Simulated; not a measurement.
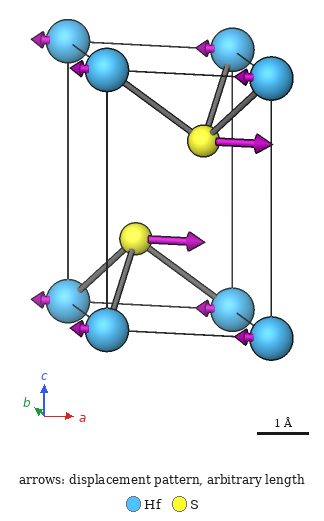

The lowest optical mode of crystalline HfS₂ relaxed at 16 GPa, space group P-3m1 (No. 164), at the zone centre. The purple arrows are the displacements of the atoms (eigenvector over the root of the mass), of arbitrary overall length and sign. A ball-and-stick model of the cell of the calculation, seen slightly off an axis.

These are results of an electronic-structure code, DFT PBEsol, scalar-relativistic, plane waves, PAW, not measurements.

The input:
```yaml
crystal:
  lattice:
    - [3.3842374554, 0.0, 0.0]
    - [-1.6921187277, 2.9308356088, 0.0]
    - [0.0, 0.0, 5.1974530628]
  atoms:
    - { symbol: Hf, position: [0.0, 0.0, 0.0] }
    - { symbol: S, position: [0.6666666667, 0.3333333333, 0.7120061187] }
    - { symbol: S, position: [0.3333333333, 0.6666666667, 0.2879938813] }
basis:
  ecutwfc: 420
kpoints:
  mp_grid: { grid: [12, 12, 8] }
hamiltonian:
  xc: pbesol
scf:
  occupations: { method: fermi_dirac, width: 0.15 }
output:
  eigenvalues: true
phonons:
  method: dfpt
  eigenvectors: true
```

Launched with:
```bash
dft run input.yaml --threads 1 --pin off --max-ram 3072MiB --backend cpu --events-out ev --progress --plain --runs-dir out
```

The frequencies depend somewhat on the k-mesh and the smearing.

### Is the structure stable against all modes at this point?

Yes: this softest mode has a real frequency, and so have all others here. That speaks for this wave vector alone: the rest of the zone isn't judged here. This is the E_u mode (doubly degenerate; one member of the set is drawn) at 195 cm⁻¹, the lowest optical level, infrared-active by symmetry. The S sublattice moves against the Hf sublattice, along a; the kinetic energy is shared as S 74 %, Hf 26 %. In this calculation the crystal has no gap, so free carriers would screen its infrared response.

Time and hardware: the PBEsol phonon run behind this needed 1.9 min of wall time on one thread of Intel Xeon Platinum 8488C (Sapphire Rapids), with a peak memory of 1.4 GiB. The host was shared, so the time is rough. The program was a development build.
